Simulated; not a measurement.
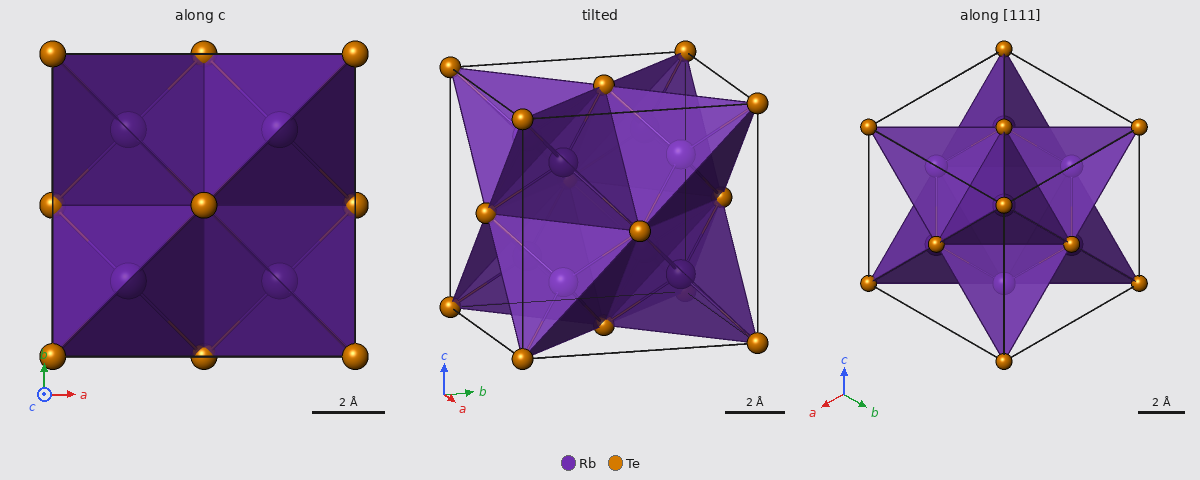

Crystal structure, polyhedral style, seen along the c axis, slightly off an axis and along [111]. One conventional unit cell is framed, with atoms on its boundary repeated.

What structure is drawn here?

Chemical formula Rb2Te. The symmetry is that of Fm-3m (No. 225), on a face-centred cubic lattice. Among the common structure types it is antifluorite. The cell comprises 4 formula units: 8 Rb, 4 Te. The polyhedra are RbTe4 tetrahedra; they share corners and edges. Rb is linked to four Te in a tetrahedral arrangement at about 3.6 Å. Each Te atom is coordinated by eight Rb in a cubic arrangement at about 3.6 Å. The bonds build a three-dimensional framework.

It derives from a structure listed in the Materials Project. Cell shown after relaxation with DFT PBEsol, scalar-relativistic, plane waves, PAW.

A run of the PBEsol cell relaxation behind this (3 atoms in its input) took 15 s of wall time on one thread (processor not recorded). The program was a development build.
